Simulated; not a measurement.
System: ScGe.

Space group Cmcm. The cell comes from a database of computed structures, not from a measurement.

```
Sc Ge
1.0
     4.00969    0.00000    0.00000
     0.00000   10.10167    0.00000
     0.00000    0.00000    3.77495
Sc Ge
4 4
Direct
  0.00000 0.13699 0.25000
  0.50000 0.63699 0.25000
  0.00000 0.86301 0.75000
  0.50000 0.36301 0.75000
  0.00000 0.41049 0.25000
  0.50000 0.91049 0.25000
  0.00000 0.58951 0.75000
  0.50000 0.08951 0.75000
```

The calculation used DFT PBE, scalar-relativistic, plane waves, PAW.

> Which states lie at the band edges, or at the Fermi level if it is a metal?

The calculation finds no gap at the Fermi level. The states at the Fermi level: Sc 3d (80 %) and Ge 4p (20 %) by Löwdin projection on a minimal orbital set; in space Sc about 55 % and Ge about 45 %. The two measures disagree here: the projection uses a minimal set of atomic orbitals, while the spatial cells share out diffuse density by volume.

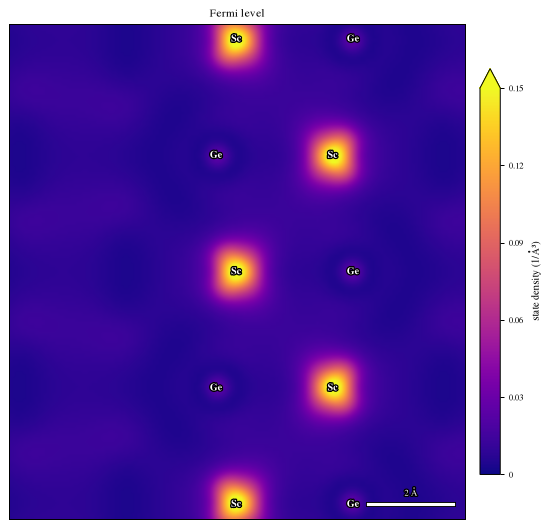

Computed densities of these states (window −0.25 to +0.25 eV about the Fermi level) on the (101) plane of the conventional cell.

In a PAW calculation such maps are meaningful between the atoms, not at the nuclei.

Timing: of two timed runs behind this (inputs of 4 atoms), the shorter needed 10 s of wall time and the longer 38 s, on one thread of Intel Xeon 6975P-C (Granite Rapids). Launch command: `dft run input.yaml --threads 1 --pin off --max-ram 2560MiB --backend cpu --events-out ev --progress --plain --runs-dir out`. The hosts were shared, so the times are rough. The program was a development build.
